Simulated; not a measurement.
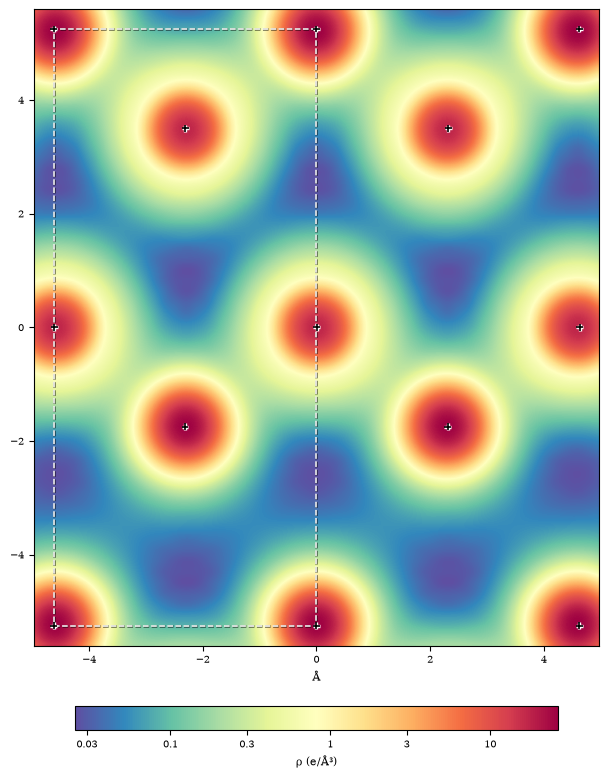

The valence electron density on a plane through atoms (crosses mark nuclei in the plane).

Method: DFT PBEsol, plane waves, PAW.

Candidates:
A. CdTe, a = 4.62 Å, b = 4.62 Å, c = 10.50 Å, α = 90.00°, β = 90.00°, γ = 120.00°. Space group P3₁21; a cell that goes back to a database of computed crystals (as listed there, or changed since), not necessarily the ambient phase.
B. PbS, a = 4.07 Å, b = 11.38 Å, c = 11.15 Å, α = 90.00°, β = 90.00°, γ = 90.00°. Space group Amm2; a cell that goes back to a database of computed crystals (as listed there, or changed since), not necessarily the ambient phase.

Q: Which system is this?

A: Candidate A: CdTe on the (010) plane of the conventional cell, which holds Cd and Te. Cd–Te (2.91 Å): ρ at the midpoint is about 0.3 e/Å³.

Time and hardware: of two timed runs behind this (inputs of 6 to 8 atoms), the shorter took 37 s of wall time and the longer 99 s, on one thread of Arm Neoverse N1 or Arm Neoverse V1. The hosts were shared, and the program was a development build.
